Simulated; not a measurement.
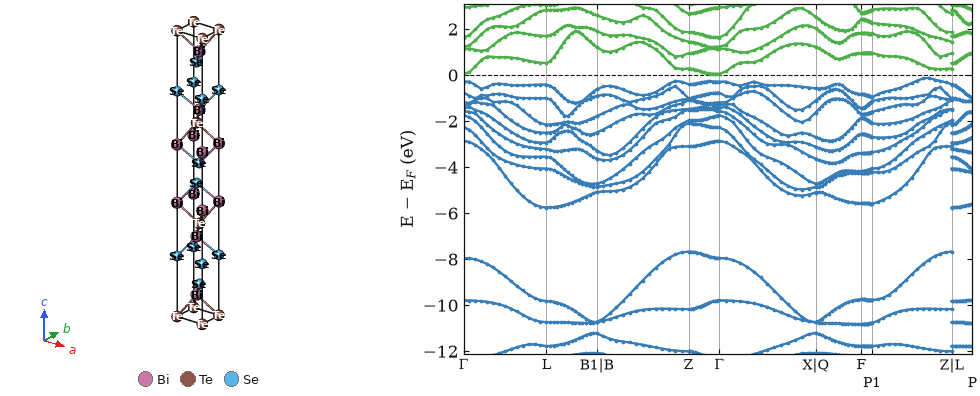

Band structure, beside the structure. Energies are counted from the Fermi level.

System: Bi2TeSe2, space group R-3m, 5 atoms in the primitive cell.

```xyz
5
Lattice="2.0915 1.2075 9.7123 -2.0915 1.2075 9.7123 0.0000 -2.4151 9.7123" Properties=species:S:1:pos:R:3 pbc="T T T"
Bi    0.0000    0.0000   17.5387
Bi    0.0000    0.0000   11.5983
Te    0.0000    0.0000    0.0000
Se    0.0000    0.0000   22.9716
Se    0.0000    0.0000    6.1654
```

Level of theory: PBEsol, built-in PAW, spin-orbit coupling, no magnetisation, 7×7×7 k mesh, 420 eV cutoff.

Question: Is there a gap? Give its size, its kind and where the band edges lie.

Answer: A semiconductor. The gap along this path is 0.17 eV and indirect, from the valence-band top between P1 and Z to the conduction-band bottom at Γ; the smallest direct gap is 0.34 eV, between Z and Γ.

Question: What are the direct gaps at F, Γ and P?

Answer: The direct gaps are 1.78 eV at F, 0.34 eV at Γ and 1.93 eV at P.

Question: How much do the top valence band and the lowest conduction band disperse along the path?

Answer: The top valence band spans 1.1 eV and the lowest conduction band 1.9 eV.

The PAW data sets were made with another functional. LDA, GGA and most meta-GGA functionals understate gaps. In reduced coordinates of the cell that was run, L is (0.5, 0, 0), B1 is (0.5, 0.177, −0.177), B is (0.823, 0.5, 0.177), Z is (0.5, 0.5, 0.5), X is (0.338, 0, −0.338), Q is (0.662, 0.338, 0), F is (0.5, 0.5, 0), P1 is (0.662, 0.662, 0.177) and P is (0.823, 0.338, 0.338).

Run time: the PBEsol band structure with spin-orbit coupling behind this (5 atoms in its input) took 3.8 min (wall time) on 2 threads of Arm Neoverse V2, with a peak memory of 1.8 GiB. The command was `dft run input.yaml --threads 2 --pin off --max-ram 5632MiB --backend cpu --events-out ev --progress --plain --runs-dir out`. The host was shared, and the program was a development build.
